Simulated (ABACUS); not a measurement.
Run report: Re, band-structure run (part 2 of 2)

Continued. System: Re (P6₃/mmc, 2 atoms in the cell). Method: Kohn-Sham DFT of a periodic cell, PBE, SG15 ONCV 1.2 PBE, no spin polarisation (ABACUS 3.10.1); cutoff 1360.57 eV, 10×10×6 k-mesh, fermi-dirac of 0.05 eV. The structure derives from an entry of the Crystallography Open Database.

Geometry of the input (Å; fractional positions):
```
2.7608  0.0000  0.0000
-1.3804  2.3909  0.0000
0.0000  0.0000  4.4582
Re 0.6667  0.3333  0.7500
Re 0.3333  0.6667  0.2500
```

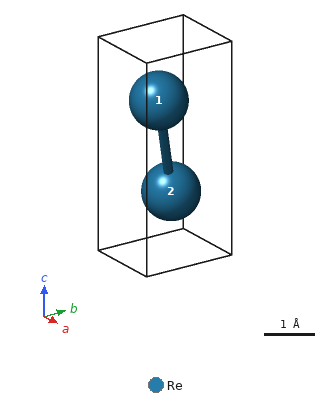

The structure (ball-and-stick view of the cell of the calculation, seen slightly off an axis; atoms are numbered from 1 in the order of the input).

## Output, continued
```
----------------------------------------------------------

 LCAO ALGORITHM --------------- ION=   1  ELEC=   4--------------------------------

 Density error is 5.67017839292e-05
----------------------------------------------------------
     Energy           Rydberg                 eV
----------------------------------------------------------
 E_KohnSham     -319.6860199029      -4349.5514416213
 E_Harris       -319.6858126563      -4349.5486218863
 E_Fermi        1.7692574034         24.0719819152
----------------------------------------------------------

 LCAO ALGORITHM --------------- ION=   1  ELEC=   5--------------------------------

 Density error is 6.55690126854e-06
----------------------------------------------------------
     Energy           Rydberg                 eV
----------------------------------------------------------
 E_KohnSham     -319.6860199084      -4349.5514416963
 E_Harris       -319.6860426438      -4349.5517510267
 E_Fermi        1.7692630692         24.0720590026
----------------------------------------------------------

 LCAO ALGORITHM --------------- ION=   1  ELEC=   6--------------------------------

 Density error is 8.8510499419e-07
----------------------------------------------------------
     Energy           Rydberg                 eV
----------------------------------------------------------
 E_KohnSham     -319.6860199086      -4349.5514416980
 E_Harris       -319.6860152170      -4349.5513778655
 E_Fermi        1.7692631964         24.0720607326
----------------------------------------------------------

 LCAO ALGORITHM --------------- ION=   1  ELEC=   7--------------------------------

 Density error is 9.61446945895e-08
----------------------------------------------------------
     Energy           Rydberg                 eV
----------------------------------------------------------
 E_KohnSham     -319.6860199087      -4349.5514416993
 E_KS(sigma->0) -319.6855014028      -4349.5443870654
 E_Harris       -319.6860211233      -4349.5514582249
 E_band         -10.4174046504       -141.7360616178
 E_one_elec     -43.7866100109       -595.7473922521
 E_Hartree      39.0866811171        531.8015791019
 E_xc           -34.3234836382       -466.9949526895
 E_Ewald        -280.6615703650      -3818.5965665917
 E_entropy(-TS) -0.0010370117        -0.0141092678
 E_descf        0.0000000000         0.0000000000
 E_exx          0.0000000000         0.0000000000
 E_Fermi        1.7692632844         24.0720619306
----------------------------------------------------------

 charge density convergence is achieved
 final etot is -4349.5514417 eV
 EFERMI = 24.072061931 eV
The vacuum level is 21.83245765 eV

 STATE ENERGY(eV) AND OCCUPATIONS    NSPIN == 1
 1/56 kpoint (Cartesian) = 0.0000 0.0000 0.0000 (847 pws)
       1       -55.8134     0.00333333
       2       -55.6907     0.00333333
       3       -18.2871     0.00333333
       4       -17.2250     0.00333333
       5       -17.2250     0.00333333
       6       -17.0499     0.00333333
       7       -17.0499     0.00333333
       8       -17.0384     0.00333333
       9        14.1898     0.00333333
      10        17.4293     0.00333333
      11        22.5094     0.00333333
      12        22.5113     0.00333333
      13        22.5113     0.00333333
      14        23.3577     0.00333333
      15        23.3577     0.00333333
      16        24.2596    7.64728e-05
      17        24.2596    7.64728e-05
      18        24.6697    2.14776e-08
      19        27.4370    1.97551e-32
      20        27.4370    1.97551e-32
      21        34.0360    9.49728e-90
      22        37.5771        0.00000
      23        39.5647        0.00000
      24        41.1044        0.00000
      25        46.2227        0.00000

 2/56 kpoint (Cartesian) = -0.036221 0.020912 0.0000 (842 pws)
       1       -55.8037      0.0200000
       2       -55.6863      0.0200000
       3       -18.2494      0.0200000
       4       -17.3131      0.0200000
       5       -17.2532      0.0200000
       6       -17.1413      0.0200000
       7       -17.0631      0.0200000
       8       -17.0545      0.0200000
       9        14.5992      0.0200000
      10        17.8056      0.0200000
      11        21.7915      0.0200000
      12        22.8774      0.0200000
      13        22.9985      0.0200000
      14        23.1760      0.0200000
      15        23.2724      0.0200000
      16        23.6948      0.0199894
      17        23.9619      0.0180114
      18        24.1612     0.00287808
      19        27.6406    2.01878e-33
      20        28.9598    7.03039e-45
      21        34.0119    9.21560e-89
      22        38.4763        0.00000
      23        40.1140        0.00000
      24        41.8172        0.00000
      25        44.0166        0.00000

 3/56 kpoint (Cartesian) = -0.072443 0.041825 0.0000 (837 pws)
       1       -55.7777      0.0200000
       2       -55.6755      0.0200000
       3       -18.1430      0.0200000
       4       -17.5426      0.0200000
       5       -17.3727      0.0200000
       6       -17.3242      0.0200000
       7       -17.1031      0.0200000
       8       -17.0998      0.0200000
       9        15.6980      0.0200000
      10        18.6250      0.0200000
      11        21.0967      0.0200000
      12        21.4890      0.0200000
      13        22.4433      0.0200000
      14        23.3326      0.0200000
      15        23.6781      0.0199924
      16        23.9411      0.0186410
      17        24.0289      0.0140650
      18        24.6861    9.28642e-08
      19        28.0107    1.23051e-36
      20        31.4169    3.19435e-66
      21        33.7276    2.71767e-86
      22        40.0159        0.00000
      23        40.4000        0.00000
      24        42.5729        0.00000
      25        42.6070        0.00000

 4/56 kpoint (Cartesian) = -0.10866 0.062737 0.0000 (833 pws)
       1       -55.7434      0.0200000
       2       -55.6641      0.0200000
       3       -17.9902      0.0200000
       4       -17.8238      0.0200000
       5       -17.6447      0.0200000
       6       -17.4078      0.0200000
       7       -17.1841      0.0200000
       8       -17.1481      0.0200000
       9        17.0528      0.0200000
      10        18.7633      0.0200000
      11        20.0468      0.0200000
      12        21.2263      0.0200000
      13        22.4247      0.0200000
      14        22.7190      0.0200000
      15        23.1798      0.0200000
      16        25.4826    1.11994e-14
      17        25.5526    2.76153e-15
      18        26.1613    1.42714e-20
      19        28.2884    4.77140e-39
      20        33.2413    4.54921e-82
      21        33.8316    3.39565e-87
      22        37.5068        0.00000
      23        38.8163        0.00000
      24        39.8874        0.00000
      25        43.8432        0.00000

 5/56 kpoint (Cartesian) = -0.14489 0.083650 0.0000 (837 pws)
       1       -55.7123      0.0200000
       2       -55.6582      0.0200000
       3       -18.0485      0.0200000
       4       -17.8551      0.0200000
       5       -17.8310      0.0200000
       6       -17.4730      0.0200000
       7       -17.2847      0.0200000
       8       -17.1885      0.0200000
       9        17.9271      0.0200000
      10        18.3568      0.0200000
      11        19.1279      0.0200000
      12        21.8163      0.0200000
      13        22.2999      0.0200000
      14        22.8302      0.0200000
      15        23.2089      0.0200000
      16        27.2708    3.29080e-30
      17        27.6927    7.11811e-34
      18        27.7400    2.76241e-34
      19        28.4282    2.91392e-40
      20        33.2448    4.23969e-82
      21        34.1082        0.00000
      22        35.7239        0.00000
      23        37.4102        0.00000
      24        37.7141        0.00000
      25        39.6135        0.00000

 6/56 kpoint (Cartesian) = 0.18111 0.31369 0.0000 (841 pws)
       1       -55.6983      0.0100000
       2       -55.6580      0.0100000
       3       -18.1335      0.0100000
       4       -17.9334      0.0100000
       5       -17.7489      0.0100000
       6       -17.4975      0.0100000
       7       -17.3444      0.0100000
       8       -17.2041      0.0100000
       9        18.0841      0.0100000
      10        18.2211      0.0100000
      11        18.8127      0.0100000
      12        22.1530      0.0100000
      13        22.3219      0.0100000
      14        22.7069      0.0100000
      15        23.4867     0.00999992
      16        28.0627    2.17518e-37
      17        28.4674    6.64769e-41
      18        28.5986    4.82163e-42
      19        30.1496    1.62520e-55
      20        31.1360    4.40220e-64
      21        34.1485        0.00000
      22        36.2154        0.00000
      23        36.4822        0.00000
      24        37.0284        0.00000
      25        37.3315        0.00000

[... levels at 50 further k points ...]

 correction force for each atom along direction 1 is 5.51920e-14
 correction force for each atom along direction 2 is 1.36067e-13
 correction force for each atom along direction 3 is 1.40270e-14
------------------------------------------------------------------------------------------
 TOTAL-FORCE (eV/Angstrom)
------------------------------------------------------------------------------------------
                       Re1         0.0000000000         0.0000000000         0.0000000000
                       Re2         0.0000000000         0.0000000000         0.0000000000
------------------------------------------------------------------------------------------

----------------------------------------------------------------
 TOTAL-STRESS (KBAR)
----------------------------------------------------------------
        64.1927492770         0.0000000000         0.0000000000
        -0.0000000000        64.1927492753        -0.0000000000
        -0.0000000000        -0.0000000000        67.8336312246
----------------------------------------------------------------
 TOTAL-PRESSURE: 65.406377 KBAR

 --------------------------------------------
 !FINAL_ETOT_IS -4349.5514416993109990 eV
 --------------------------------------------
```

## Standard output
```
ABACUS v3.10.1

               Atomic-orbital Based Ab-initio Computation at UStc

%%%%%%%%%%%%%%%%%%%%%%%%%%%%%%%%%%%%%%%%%%%%%%%%%%%%%%%%%%%%%%%%%%%%%%%%%%%%%%%%%%%%%%%%%%%%%%%%%%%%%%%%%
 Warning: the number of valence electrons in pseudopotential > 7 for Re: [Xe] 4f14 5d5 6s2
 Pseudopotentials with additional electrons can yield (more) accurate outcomes, but may be less efficient.
 If you're confident that your chosen pseudopotential is appropriate, you can safely ignore this warning.
%%%%%%%%%%%%%%%%%%%%%%%%%%%%%%%%%%%%%%%%%%%%%%%%%%%%%%%%%%%%%%%%%%%%%%%%%%%%%%%%%%%%%%%%%%%%%%%%%%%%%%%%%

 UNIFORM GRID DIM        : 36 * 36 * 54
 UNIFORM GRID DIM(BIG)   : 9 * 9 * 27
 ---------------------------------------------------------
 Self-consistent calculations for electrons
 ---------------------------------------------------------
 SPIN    KPOINTS         PROCESSORS  THREADS     NBASE
 1       56              4           4           52
 ---------------------------------------------------------
 Use Systematically Improvable Atomic bases
 ---------------------------------------------------------
 ELEMENT ORBITALS        NBASE       NATOM       XC
 Re      3s2p2d1f-7au    26          2
 ---------------------------------------------------------
 Initial plane wave basis and FFT box
 ---------------------------------------------------------
 -------------------------------------------
 SELF-CONSISTENT :
 -------------------------------------------
 START CHARGE      : atomic
 ITER       ETOT/eV          EDIFF/eV         DRHO
 GE1     -4.34935101e+03   0.00000000e+00   5.1547e-02
 GE2     -4.34955060e+03  -1.99592785e-01   6.7733e-03
 GE3     -4.34955143e+03  -8.31459676e-04   2.2344e-03
 GE4     -4.34955144e+03  -1.08131773e-05   5.6702e-05
 GE5     -4.34955144e+03  -7.50331770e-08   6.5569e-06
 GE6     -4.34955144e+03  -1.72544288e-09   8.8510e-07
 GE7     -4.34955144e+03  -1.29311542e-09   9.6145e-08
----------------------------------------------------------------
 TOTAL-STRESS (KBAR)
----------------------------------------------------------------
        64.1927492770         0.0000000000         0.0000000000
        -0.0000000000        64.1927492753        -0.0000000000
        -0.0000000000        -0.0000000000        67.8336312246
----------------------------------------------------------------
 TOTAL-PRESSURE: 65.406377 KBAR
```

## File mulliken.txt
```
 0
CALCULATE THE MULLIkEN ANALYSIS FOR EACH ATOM
 Total charge:	30
Decomposed Mulliken populations
0                             Zeta of Re              Spin 1
s                                      0              1.9927
s                                      1              0.9925
s                                      2             -0.0386
SUM OVER M+Zeta                                       2.9466

pz                                     0              2.0003
px                                     0              1.9990
py                                     0              1.9984
SUM OVER M                                            5.9976
pz                                     1              0.1970
px                                     1              0.2424
py                                     1              0.1215
SUM OVER M                                            0.5608
SUM OVER M+Zeta                                       6.5585

dz^2                                   0              1.0677
dxz                                    0              1.1270
dyz                                    0              1.0020
dx^2-y^2                               0              0.9055
dxy                                    0              1.2492
SUM OVER M                                            5.3514
dz^2                                   1             -0.0058
dxz                                    1             -0.0135
dyz                                    1             -0.0101
dx^2-y^2                               1             -0.0053
dxy                                    1             -0.0160
SUM OVER M                                           -0.0507
SUM OVER M+Zeta                                       5.3007

fz^3                                   0              0.0359
fxz^2                                  0              0.0233
fyz^2                                  0              0.0206
fzx^2-zy^2                             0              0.0240
fxyz                                   0              0.0366
fx^3-3*xy^2                            0              0.0208
f3yx^2-y^3                             0              0.0332
SUM OVER M                                            0.1943
SUM OVER M+Zeta                                       0.1943

SUM OVER M+Zeta+L                                    15.0000

Total Charge on atom:                 Re             15.0000


1                             Zeta of Re              Spin 1
s                                      0              1.9927
s                                      1              0.9925
s                                      2             -0.0386
SUM OVER M+Zeta                                       2.9466

pz                                     0              2.0003
px                                     0              1.9990
py                                     0              1.9984
SUM OVER M                                            5.9976
pz                                     1              0.1970
px                                     1              0.2424
py                                     1              0.1215
SUM OVER M                                            0.5608
SUM OVER M+Zeta                                       6.5585

dz^2                                   0              1.0677
dxz                                    0              1.1270
dyz                                    0              1.0020
dx^2-y^2                               0              0.9055
dxy                                    0              1.2492
SUM OVER M                                            5.3514
dz^2                                   1             -0.0058
dxz                                    1             -0.0135
dyz                                    1             -0.0101
dx^2-y^2                               1             -0.0053
dxy                                    1             -0.0160
SUM OVER M                                           -0.0507
SUM OVER M+Zeta                                       5.3007

fz^3                                   0              0.0359
fxz^2                                  0              0.0233
fyz^2                                  0              0.0206
fzx^2-zy^2                             0              0.0240
fxyz                                   0              0.0366
fx^3-3*xy^2                            0              0.0208
f3yx^2-y^3                             0              0.0332
SUM OVER M                                            0.1943
SUM OVER M+Zeta                                       0.1943

SUM OVER M+Zeta+L                                    15.0000

Total Charge on atom:                 Re             15.0000
```

## Key numbers

| quantity | value |
| --- | --- |
| outcome | converged |
| space group (tolerance 0.01 Å) | P6₃/mmc (194) |
| electrons treated | 30 |
| free energy | −4349.5514 eV |
| Fermi energy of the self-consistent step | 24.072 eV |
| gap on the k-point mesh | none (metallic) |
| pressure | 6.54 GPa |
| largest force (length of the vector) | under 0.001 eV/Å |

## Notes

Points of doubt noted for this run: home made orbitals. Spin–orbit coupling is left out, which matters for Re. The cell is under a pressure of 6.5 GPa at this level, so it is not at its volume of zero pressure.

Hardware: 4 MPI ranks of Intel Xeon 6975P-C (Granite Rapids). The host was shared with other jobs.
